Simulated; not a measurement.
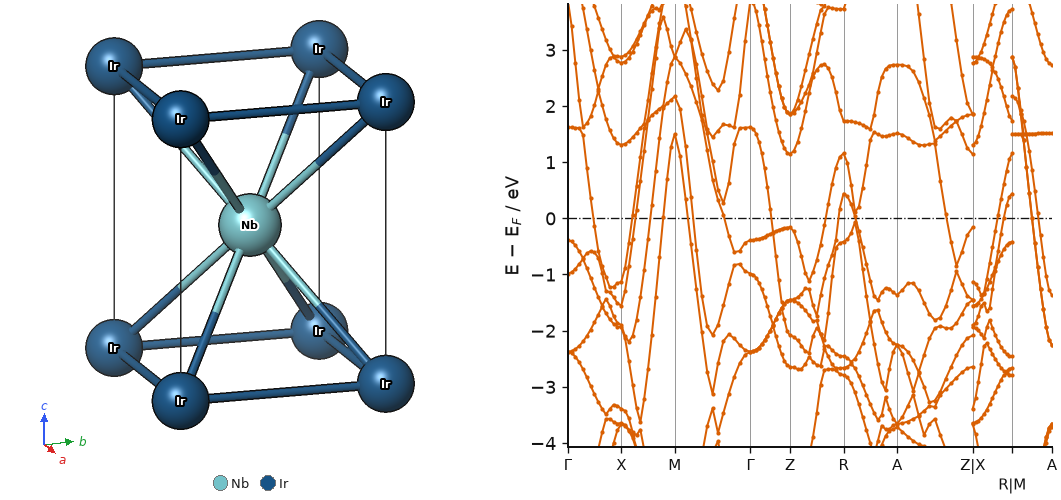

Band structure, beside the structure. Energies are counted from the Fermi level.

Calculation on NbIr, space group P4/mmm, 2 atoms in the cell.

Computed with an electronic-structure code: DFT r2SCAN, scalar-relativistic, plane waves, PAW, no spin polarisation, 14×14×12 k mesh, 500 eV cutoff.

### Is there a gap at the Fermi level?

A metal: 4 bands cross the Fermi level along this path.

### Which levels at A lie nearest to the Fermi level?

At A the nearest levels lie 1.37 eV below and 1.51 eV above the Fermi level.

### On which lines of the path do bands cross the Fermi level?

Bands cross the Fermi level on every line of the path.

Spin-orbit coupling is left out, which matters for Ir.

Timing: the r2SCAN single point behind this (2 atoms in its input) took 64 s of wall time on one thread of Arm Neoverse V1. The host was shared, and the program was a development build.
